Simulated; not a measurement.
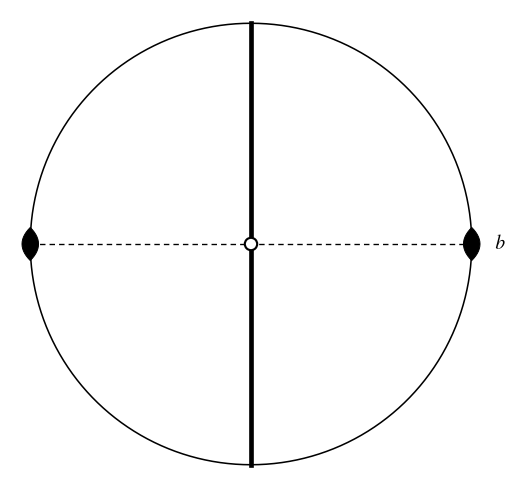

Stereographic projection: heavy lines are mirror planes (a heavy rim: a mirror in the plane of the page); lens, triangle, square and hexagon are 2-, 3-, 4- and 6-fold axes, a lens in an open square is −4, a triangle in an open hexagon −6; thin dashed diameters join the ends of axes that lie in the page; a small open circle marks inversion. The c axis points at the viewer. Computed from the symmetry operations of a computed or model structure of composition PaBr3O.

### Name the crystal class.

2/m (C2h), order 4, monoclinic system: one twofold axis, one mirror plane, an inversion centre.

### Which physical properties does it allow?

It is centrosymmetric, so neither piezoelectric nor pyroelectric; it is not chiral.

Timing: the PBE fixed-volume relaxation behind this (10 atoms in its input) took 22 s (wall time) on 8 threads (processor not recorded). The program was a development build.
